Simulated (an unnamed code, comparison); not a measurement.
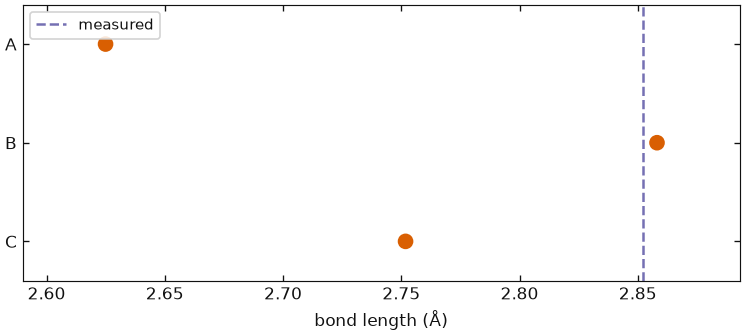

The picture above shows the distance Mn–Mn by several levels of theory beside the measured value for MnAs (hexagonal NiAs-type (alpha)), space group P6_3/mmc (No. 194). The labels are replaced by letters. In alphabetical order the cases are: LDA; PBE; r2SCAN.

Calculation (unnamed code): density functional and related methods for the ideal system with static nuclei, beside a published experiment.

measurement temperature 298 K.

The measurement: synchrotron powder XRD, Rietveld; phase-pure powder from solid-state synthesis.

> Which letter stands for which level of theory?

A: LDA (2.625 Å); B: r2SCAN (2.858 Å); C: PBE (2.752 Å).

Keep in mind: about the measurement: average-structure distance (c/2); local Mn displacements seen in PDF; about the measurement and the calculation: same Mn–Mn distance along [001], equal to c/2 in both average and computed structure; runs made as convergence tests (coarser mesh, lower cutoff, thinner slab) are left out here.

Notes kept with the whole set of runs made for this paper; some concern runs or levels that aren't shown here:
- the LDA run may lie on a higher electronic state than the lowest, so its differences and fits are less sure
- Several LDA runs start on purpose from the saved state of the run before and warn of a different spin seed; their moments stay within 0.005 μB of the ground state's.
- Several PBE (300 eV and coarse mesh) runs start on purpose from the saved state of the run before and warn of a different spin seed; their moments stay within 0.005 μB of the ground state's.
- Several PBE runs start on purpose from the saved state of the run before and warn of a different spin seed; their moments stay within 0.005 μB of the ground state's.
- The LDA cell ends -18 % in volume from the measured start cell: the structure or the electronic state has changed character, and values at this cell are not those of the measured phase.
- The PBE (300 eV and coarse mesh) energy-volume fit is poor and is not used.
- The PBE energy-volume fit is poor and is not used.
- The PBE without spin polarisation cell ends -17 % in volume from the measured start cell: the structure or the electronic state has changed character, and values at this cell are not those of the measured phase.
- The PBE without spin polarisation relaxation changes the shape of the cell by up to 6 % along one direction and so leaves the measured structure; properties taken at that cell are left out.
- The r2SCAN energy-volume fit is poor and is not used.
- Under LDA the reported kind of order, in which the properties are taken, lies 1.6 meV/atom above the lowest one computed (antiferromagnetic, propagation vector (0, 0, 1/2) of the conventional cell).

Timing: 4 of the runs behind this (unnamed code; inputs of 4 atoms) took 25 s to 3.3 min of wall time each, on 1 to 4 threads of various Arm Neoverse and Intel Xeon processors. Of these: r2SCAN fixed-volume relaxation, 25 s on 4 threads; LDA cell relaxation, 77 s on 2 threads; PBE cell relaxation, 3.3 min on 2 threads. Launch command of the longest: `dft run input.yaml --threads 2 --pin off --max-ram 5120MiB --backend cpu --events-out ev --progress --plain --runs-dir out`. The times give a sense of scale, and aren't a controlled comparison. The hosts were shared, so the times are rough. The unnamed code was a development build.
